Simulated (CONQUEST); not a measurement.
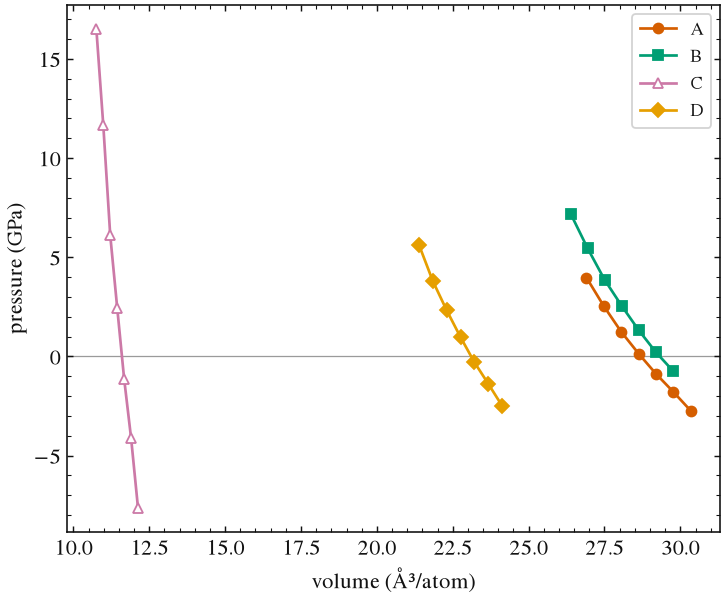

The picture above shows the pressure against volume, with one curve for each compound, for GaN, GaSb, HgSe and ZnSe (all in space group F-43m (No. 216)). The labels are replaced by letters.

Method: DFT in numerical atomic orbitals with pseudopotentials, no spin polarisation; energies at scaled volumes of the given cell, shape and fractions fixed, counted from the fit's minimum, third-order Birch-Murnaghan fit (CONQUEST 1.3). Level: PBEsol.

- occupations: Fermi–Dirac
- smearing width: 0.05 eV
- potentials: PseudoDojo NC PBEsol

Q: Which letter stands for which compound?

A: A: GaSb; B: HgSe; C: GaN; D: ZnSe.

Caveats: spin-orbit coupling left out, heavy elements (HgSe).

Run times: 4 timed runs behind this (PBEsol equation of state) took 3.7 to 14 min of wall time each, on one thread of Intel Xeon 6975P-C (Granite Rapids) or Intel Xeon Platinum 8488C (Sapphire Rapids). Shared hosts.
